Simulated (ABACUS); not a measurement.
## Geometry relaxation of ZnS (part 1 of 2)

- system: ZnS (F-43m, 2 atoms in the cell)
- method: Kohn-Sham DFT of a periodic cell, rPW86PBE, SG15 ONCV 1.2 PBE, no spin polarisation (ABACUS 3.10.1)

The structure derives from an entry of the Crystallography Open Database.

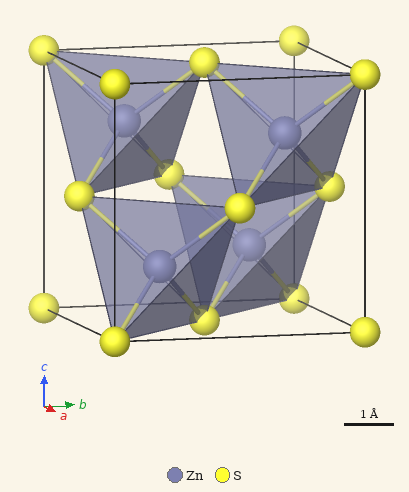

**Figure 1.** The input geometry (polyhedral view of the cell 4 times as large as that of the calculation, set on its symmetry axes, seen slightly off an axis; polyhedra are completed across the faces of the cell).

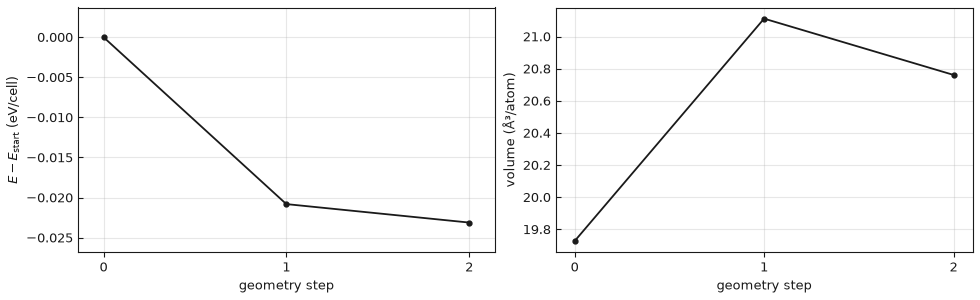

**Figure 2.** Progress of the relaxation, step by step (steps are counted from 0).

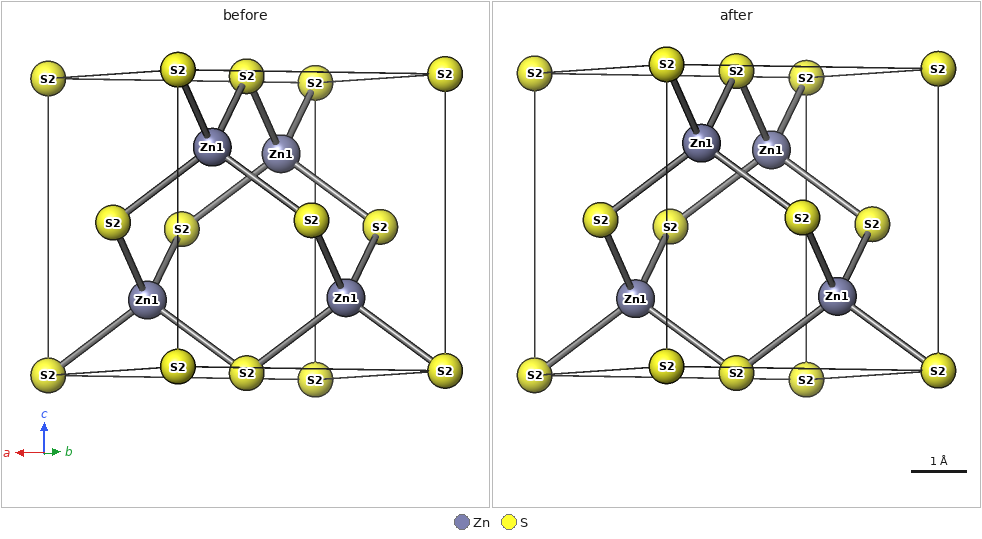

**Figure 3.** Before (left) and after (right) the relaxation, at one scale (ball-and-stick view of the cell 4 times as large as that of the calculation, set on its symmetry axes, seen at an oblique angle). No atom moves by more than 0.005 Å relative to the cell. Cell: a = b = c 5.404 → 5.497 Å (+1.7 %). Volume +5.2 %. Among the contacts that change: Zn1–S2 2.340 → 2.380 Å. The space group stays F-43m (No. 216). The energy falls by 23.1 meV per cell of the calculation in 2 geometry steps. All forces vanish by symmetry, so only the cell relaxes. The pressure goes from 3.67 to −0.07 GPa. (Atoms are counted from 1 in the order of the input.)

The input that produced these results follows, with the program's output.

## Input file
```python
"""Relaxation by an ASE optimiser with ABACUS as a small file-based calculator."""
import re
import subprocess
import numpy as np
from ase.calculators.calculator import Calculator, all_changes
from ase.filters import FrechetCellFilter
from ase.io import read
from ase.optimize import BFGSLineSearch
from ase.stress import full_3x3_to_voigt_6_stress
from ase.units import Bohr, GPa

atoms = read("ZnS.cif")
atoms = atoms[(-atoms.numbers).argsort(kind="stable")]  # ABACUS lists atoms element by element
pseudo = {'Zn': 'Zn_ONCV_PBE-1.2.upf', 'S': 'S_ONCV_PBE-1.2.upf'}
orbital = {}
magmoms = None
kmesh = [7, 7, 7]
params = {
    'suffix': 'ZnS',
    'calculation': 'scf',
    'basis_type': 'pw',
    'pseudo_dir': './',
    'symmetry': 1,
    'dft_functional': 'GGA_X_RPW86+GGA_C_PBE',
    'ecutwfc': 84,
    'pseudo_rcut': 10,
    'nspin': 1,
    'nbands': 17,
    'ks_solver': 'dav',
    'smearing_method': 'fd',
    'smearing_sigma': 0.00367493,
    'scf_thr': 1e-08,
    'scf_nmax': 100,
    'mixing_type': 'broyden',
    'mixing_beta': 0.7,
    'cal_force': 1,
    'cal_stress': 1,
    'kpar': 4,
}


def write_input(atoms):
    symbols = atoms.get_chemical_symbols()
    elements = list(dict.fromkeys(symbols))
    lines = ["ATOMIC_SPECIES"] + [f"{e} {atoms.get_masses()[symbols.index(e)]:.4f} {pseudo[e]}" for e in elements]
    if orbital:
        lines += ["", "NUMERICAL_ORBITAL"] + [orbital[e] for e in elements]
    lines += ["", "LATTICE_CONSTANT", f"{1 / Bohr:.10f}", "", "LATTICE_VECTORS"]
    lines += [" ".join(f"{x:.10f}" for x in v) for v in atoms.cell]
    lines += ["", "ATOMIC_POSITIONS", "Direct"]
    for e in elements:
        lines += ["", e, "0.0", str(symbols.count(e))]
        for i, p in enumerate(atoms.get_scaled_positions(wrap=False)):
            if symbols[i] == e:
                mag = "" if magmoms is None else " mag " + " ".join(str(x) for x in (magmoms[i] if isinstance(magmoms[i], list) else [magmoms[i]]))
                lines.append(" ".join(f"{x:.10f}" for x in p) + " 1 1 1" + mag)
    open("STRU", "w").write("\n".join(lines) + "\n")
    open("KPT", "w").write("K_POINTS\n0\nGamma\n%d %d %d 0 0 0\n" % tuple(kmesh))
    open("INPUT", "w").write("INPUT_PARAMETERS\n" + "".join(f"{k:<20s}{v}\n" for k, v in params.items()))


class Abacus(Calculator):
    implemented_properties = ["energy", "free_energy", "forces", "stress"]

    def calculate(self, atoms=None, properties=("energy",), system_changes=all_changes):
        super().calculate(atoms, properties, system_changes)
        write_input(self.atoms)
        subprocess.run(['mpirun', '-np', '4', 'abacus'], check=True)
        log = open("OUT.ZnS/running_scf.log").read()
        if "charge density convergence is achieved" not in log:
            raise RuntimeError("SCF not converged")
        rows = lambda title, n: np.array([l.split()[-3:] for l in log.split(title)[-1].split("\n")[2:2 + n]], float)
        energy = float(re.findall(r"FINAL_ETOT_IS (\S+)", log)[-1])
        stress = -rows("TOTAL-STRESS", 3) / 10 * GPa  # ABACUS prints kbar, compression positive
        self.results = dict(energy=energy, free_energy=energy, forces=rows("TOTAL-FORCE", len(self.atoms)), stress=full_3x3_to_voigt_6_stress(stress))


atoms.calc = Abacus()
opt = BFGSLineSearch(FrechetCellFilter(atoms), logfile="opt.log", trajectory="relax.traj")
print("optimiser converged:", opt.run(fmax=0.03, steps=60))
```

## File ZnS.cif
```
data_ZnS
_cell_length_a 3.82120505
_cell_length_b 3.82120505
_cell_length_c 3.82120505
_cell_angle_alpha 60.00000000
_cell_angle_beta 60.00000000
_cell_angle_gamma 60.00000000
_space_group_name_H-M_alt 'P1'
_space_group_name_Hall 'P 1'
_space_group_IT_number 1
loop_
_space_group_symop_operation_xyz
'x,y,z'
loop_
_atom_site_label
_atom_site_type_symbol
_atom_site_symmetry_multiplicity
_atom_site_Wyckoff_symbol
_atom_site_fract_x
_atom_site_fract_y
_atom_site_fract_z
_atom_site_occupancy
Zn1 Zn 1 a 0.7500000000 0.7500000000 0.7500000000 1
S1 S 1 a 0.0000000000 0.0000000000 0.0000000000 1
```

## File INPUT
```
INPUT_PARAMETERS
suffix              ZnS
calculation         scf
basis_type          pw
pseudo_dir          ./
symmetry            1
dft_functional      GGA_X_RPW86+GGA_C_PBE
ecutwfc             84
pseudo_rcut         10
nspin               1
nbands              17
ks_solver           dav
smearing_method     fd
smearing_sigma      0.00367493
scf_thr             1e-08
scf_nmax            100
mixing_type         broyden
mixing_beta         0.7
cal_force           1
cal_stress          1
kpar                4
```

## File STRU
```
ATOMIC_SPECIES
Zn 65.3800 Zn_ONCV_PBE-1.2.upf
S 32.0600 S_ONCV_PBE-1.2.upf

LATTICE_CONSTANT
1.8897261258

LATTICE_VECTORS
3.8868597697 0.0000000000 0.0000000000
1.9434298849 3.3661193015 0.0000000000
1.9434298849 1.1220397672 3.1736077125

ATOMIC_POSITIONS
Direct

Zn
0.0
1
0.7500000000 0.7500000000 0.7500000000 1 1 1

S
0.0
1
0.0000000000 0.0000000000 0.0000000000 1 1 1
```

## File KPT
```
K_POINTS
0
Gamma
7 7 7 0 0 0
```

Launched with:
```bash
OMP_NUM_THREADS=1 python run_abacus.py > log
```

## Log
```
ABACUS v3.10.1

               Atomic-orbital Based Ab-initio Computation at UStc

 ------------------------------------------------------------------------------------

 READING GENERAL INFORMATION
                           global_out_dir = OUT.ZnS/
                           global_in_card = INPUT
                               pseudo_dir = ./
                              orbital_dir =
                                    DSIZE = 4
                                    GSIZE = 1

 READING UNITCELL INFORMATION
                                    ntype = 2
                  lattice constant (Bohr) = 1.88973
              lattice constant (Angstrom) = 1

 READING ATOM TYPE 1
                               atom label = Zn
                      L=0, number of zeta = 1
                      L=1, number of zeta = 1
                      L=2, number of zeta = 1
             number of atom for this type = 1

 READING ATOM TYPE 2
                               atom label = S
                      L=0, number of zeta = 1
                      L=1, number of zeta = 1
                      L=2, number of zeta = 1
             number of atom for this type = 1

                        TOTAL ATOM NUMBER = 2
DIRECT COORDINATES
    atom                   x                   y                   z     mag                  vx                  vy                  vz
taud_Zn1            0.7500000000        0.7500000000        0.7500000000  0.0000        0.0000000000        0.0000000000        0.0000000000
taud_S1            0.0000000000        0.0000000000        0.0000000000  0.0000        0.0000000000        0.0000000000        0.0000000000

                          Volume (Bohr^3) = 280.207
                             Volume (A^3) = 41.5223

 Lattice vectors: (Cartesian coordinate: in unit of a_0)
             +3.88686                  +0                  +0
             +1.94343            +3.36612                  +0
             +1.94343            +1.12204            +3.17361
 Reciprocal vectors: (Cartesian coordinate: in unit of 2 pi/a_0)
            +0.257277           -0.148539           -0.105033
                   -0           +0.297078           -0.105033
                   +0                  -0           +0.315099
 The esolver type has been set to : ksdft_pw

                PAO radial cut off (Bohr) = 10

 Read in pseudopotential file is Zn_ONCV_PBE-1.2.upf
                     pseudopotential type = NC
          exchange-correlation functional = PBE
                 nonlocal core correction = 0
                        valence electrons = 20
                                     lmax = 2
                           number of zeta = 0
                     number of projectors = 6
                           L of projector = 0
                           L of projector = 0
                           L of projector = 1
                           L of projector = 1
                           L of projector = 2
                           L of projector = 2
 XC functional updated to : GGA_X_RPW86+GGA_C_PBE
          exchange-correlation functional = GGA_X_RPW86+GGA_C_PBE
                PAO radial cut off (Bohr) = 10

 Read in pseudopotential file is S_ONCV_PBE-1.2.upf
                     pseudopotential type = NC
          exchange-correlation functional = PBE
                 nonlocal core correction = 0
                        valence electrons = 6
                                     lmax = 1
                           number of zeta = 0
                     number of projectors = 4
                           L of projector = 0
                           L of projector = 0
                           L of projector = 1
                           L of projector = 1
 XC functional updated to : GGA_X_RPW86+GGA_C_PBE
          exchange-correlation functional = GGA_X_RPW86+GGA_C_PBE
     initial pseudo atomic orbital number = 0

 SETUP THE ELECTRONS NUMBER
            electron number of element Zn = 20
      total electron number of element Zn = 20
             electron number of element S = 6
       total electron number of element S = 6
            AUTOSET number of electrons:  = 26
                           occupied bands = 13
                                   NBANDS = 17
                                   NLOCAL = 18

%%%%%%%%%%%%%%%%%%%%%%%%%%%%%%%%%%%%%%%%%%%%%%%%%%%%%%%%%%%%%%%%%%%%%%%%%%%%%%%%%%%%%%%%%%%%%%%%%%%%%%%%%%
 Warning: the number of valence electrons in pseudopotential > 12 for Zn: [Ar] 3d10 4s2
 Pseudopotentials with additional electrons can yield (more) accurate outcomes, but may be less efficient.
 If you're confident that your chosen pseudopotential is appropriate, you can safely ignore this warning.
%%%%%%%%%%%%%%%%%%%%%%%%%%%%%%%%%%%%%%%%%%%%%%%%%%%%%%%%%%%%%%%%%%%%%%%%%%%%%%%%%%%%%%%%%%%%%%%%%%%%%%%%%%

 SETUP THE PLANE WAVE BASIS
 energy cutoff for charge/potential (unit:Ry) = 336
            fft grid for charge/potential = [ 45, 45, 45 ]
                        fft grid division = [ 1, 1, 1 ]
        big fft grid for charge/potential = [ 45, 45, 45 ]
                                     nbxx = 91125
                                     nrxx = 91125

 SETUP PLANE WAVES FOR CHARGE/POTENTIAL
                    number of plane waves = 29123
                         number of sticks = 1261

 PARALLEL PW FOR CHARGE/POTENTIAL
     PROC   COLUMNS(POT)             PW
        1           1261          29123
 --------------- sum -------------------
        1           1261          29123
                            number of |g| = 309
                                  max |g| = 30.3157
                                  min |g| = 0

----------- Double Check Mixing Parameters Begin ------------
mixing_type: broyden
mixing_beta: 0.7
mixing_gg0: 1
mixing_gg0_min: 0.1
mixing_ndim: 8
----------- Double Check Mixing Parameters End ------------

 LATTICE VECTORS: (CARTESIAN COORDINATE: IN UNIT OF A0)
             +3.88686                  +0                  +0
             +1.94343            +3.36612                  +0
             +1.94343            +1.12204            +3.17361
                       right hand lattice = 1
                                   NORM_A = 3.88686
                                   NORM_B = 3.88686
                                   NORM_C = 3.88686
                           ALPHA (DEGREE) = 60
                           BETA  (DEGREE) = 60
                           GAMMA (DEGREE) = 60

 The lattice vectors have been changed (STRU_SIMPLE.cif)

(for optimal symmetric configuration:)
                             BRAVAIS TYPE = 3
                     BRAVAIS LATTICE NAME = 03. Cubic F (face-centered)
                                    ibrav = 3
                                    IBRAV = 3
                                  BRAVAIS = FACE CENTERED CUBIC
                       LATTICE CONSTANT A = 5.49685
Original cell was already a primitive cell.
                        ROTATION MATRICES = 48
              PURE POINT GROUP OPERATIONS = 24
                   SPACE GROUP OPERATIONS = 24
                                       C2 = 3
                                       C3 = 8
                                       C4 = 0
                                       C6 = 0
                                       S1 = 6
                                       S3 = 0
                                       S4 = 6
                                       S6 = 0
                              POINT GROUP = T_d
                                       C2 = 3
                                       C3 = 8
                                       C4 = 0
                                       C6 = 0
                                       S1 = 6
                                       S3 = 0
                                       S4 = 6
                                       S6 = 0
               POINT GROUP IN SPACE GROUP = T_d
```
